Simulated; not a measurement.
Input

```
crystal:
  lattice:
    - [3.0473530166, 0.0, 0.0]
    - [-1.5236765083, 6.1387429783, 0.0]
    - [0.0, 0.0, 25.7520714329]
  atoms:
    - { symbol: Ga, position: [0.1134675477, 0.2269350954, 0.2912387075] }
    - { symbol: O, position: [0.5324643106, 0.0649286211, 0.302471292] }
    - { symbol: Ga, position: [0.3765373282, 0.7530746564, 0.3152920443] }
    - { symbol: O, position: [0.2223176278, 0.4446352555, 0.3422033791] }
    - { symbol: O, position: [0.8899433821, 0.7798867641, 0.3697201201] }
    - { symbol: Ga, position: [0.7357236816, 0.4714473633, 0.3966314549] }
    - { symbol: O, position: [0.5797966993, 0.1595933985, 0.4094522072] }
    - { symbol: Ga, position: [0.9987934621, 0.9975869242, 0.4206847917] }
    - { symbol: O, position: [0.2652090351, 0.5304180702, 0.441548537] }
    - { symbol: O, position: [0.9593129846, 0.9186259691, 0.4895681274] }
    - { symbol: Ga, position: [0.2257285575, 0.4514571151, 0.5104318726] }
    - { symbol: O, position: [0.6447253204, 0.2894506408, 0.5216644571] }
    - { symbol: Ga, position: [0.488798338, 0.977596676, 0.5344852095] }
    - { symbol: O, position: [0.3345786376, 0.6691572752, 0.5613965442] }
    - { symbol: O, position: [0.0022043919, 0.0044087838, 0.5889132852] }
    - { symbol: Ga, position: [0.8479846915, 0.6959693829, 0.61582462] }
    - { symbol: O, position: [0.6920577091, 0.3841154182, 0.6286453723] }
    - { symbol: Ga, position: [0.111054472, 0.2221089439, 0.6398779568] }
    - { symbol: O, position: [0.3774700449, 0.7549400899, 0.6607417021] }
    - { symbol: O, position: [0.0715739944, 0.1431479888, 0.7087612925] }
basis:
  ecutwfc: 420
kpoints:
  mp_grid: { grid: [9, 5, 1] }
hamiltonian:
  xc: pbesol
scf:
  occupations: { method: gaussian, width: 0.05 }
output:
  forces: true
  eigenvalues: true
  write_density: true
  write_potential: true
  elf: true
  volumetric_format: npy
relax:
  adjacent_minimum: "off"
  f_tol: 0.02
  max_steps: 60
efield:
  axis: 3
  dipole_correction: true
  ramp_width: 0.04
```

Launched as:

```sh
dft run input.yaml --threads 2 --pin off --max-ram 5120MiB --backend cpu --events-out ev --progress --plain --runs-dir out
```

The fields are those of the run's last geometry, not of the input's.

Method: DFT PBEsol, scalar-relativistic, plane waves, PAW.

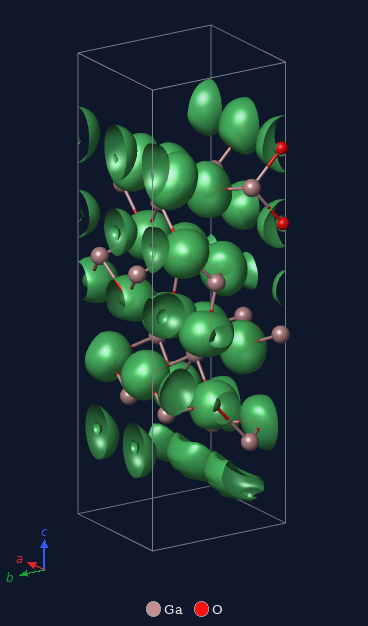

Ga2O3 (slab). Isosurface of the electron localisation function at 0.6 (green), seen at an oblique angle. Only the valence region is drawn (cores and ρ < 0.01 e/Å³ removed). Sticks mark near contacts.

In a PAW calculation such maps are meaningful between the atoms, not at the nuclei.

What do the ELF domains correspond to?

At this value the surface marks out one lobe on Ga, pointing away from the bonds (lone pairs) and twelve regions wrapped around O (the valence shell of each), counted in one cell of 20 atoms. Counts are for one cell; the picture repeats the cell along the surface. Along the contacts the grid gives the following. Ga–O (1.77 Å): the ELF peaks at about 0.80 in the valence shell of O, 0.6 Å from its nucleus, and is about 0.45 at the midpoint. Ga–O (1.82 Å): the ELF peaks at about 0.80 in the valence shell of O, 0.6 Å from its nucleus, and is about 0.40 at the midpoint.

Cost: the PBEsol relaxation behind this (20 atoms in its input) took 11 min on 2 threads of Intel Xeon 6975P-C (Granite Rapids), with a peak memory of 1.6 GiB. The host was shared, so the time is rough. The program was a development build.
